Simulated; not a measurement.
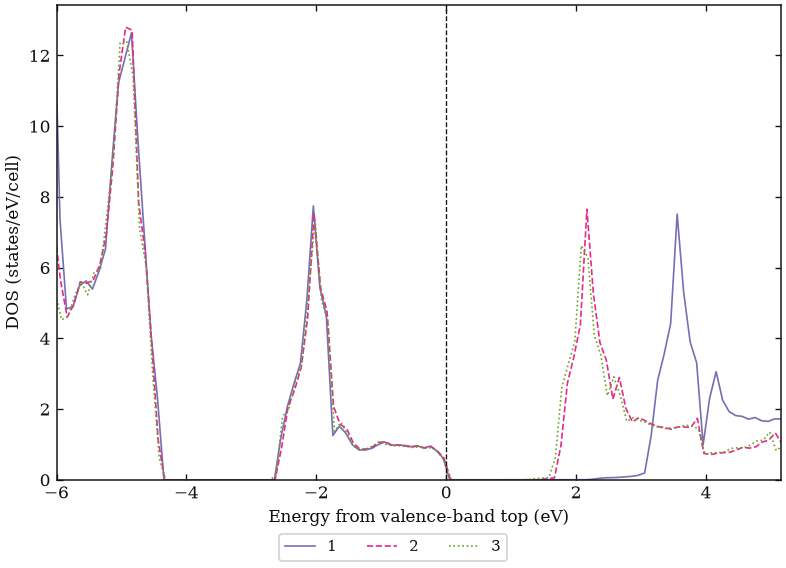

Total densities of states of KMnF3, space group Pm-3m (No. 221), 5 atoms in the cell, by three methods on the same cell. Each is counted from its own valence-band top.

### Which curve is which? The methods: PBE, PBEsol, r2SCAN.

1 is r2SCAN; 2 is PBE; 3 is PBEsol. r2SCAN gives a gap of 2.11 eV, PBE gives a gap of 1.33 eV and PBEsol gives a gap of 1.16 eV.

Settings. r2SCAN: DFT r2SCAN, scalar-relativistic, plane waves, PAW, spin-polarised, 6×6×6 k mesh, 500 eV cutoff. PBE: DFT PBE, scalar-relativistic, plane waves, PAW, spin-polarised, 6×6×6 k mesh, 420 eV cutoff, Gaussian smearing of 0.02 eV. PBEsol: DFT PBEsol, scalar-relativistic, plane waves, PAW, spin-polarised, 6×6×6 k mesh, 420 eV cutoff, Gaussian smearing of 0.02 eV.

The run may have settled in a state above the lowest, so this need not be the ground state.

Run times: 3 timed runs behind this (inputs of 5 atoms) took 22 to 35 s of wall time each, on 1 to 2 threads of Arm Neoverse V2 or Intel Xeon 6975P-C (Granite Rapids). The hosts were shared with other jobs. The program was a development build.
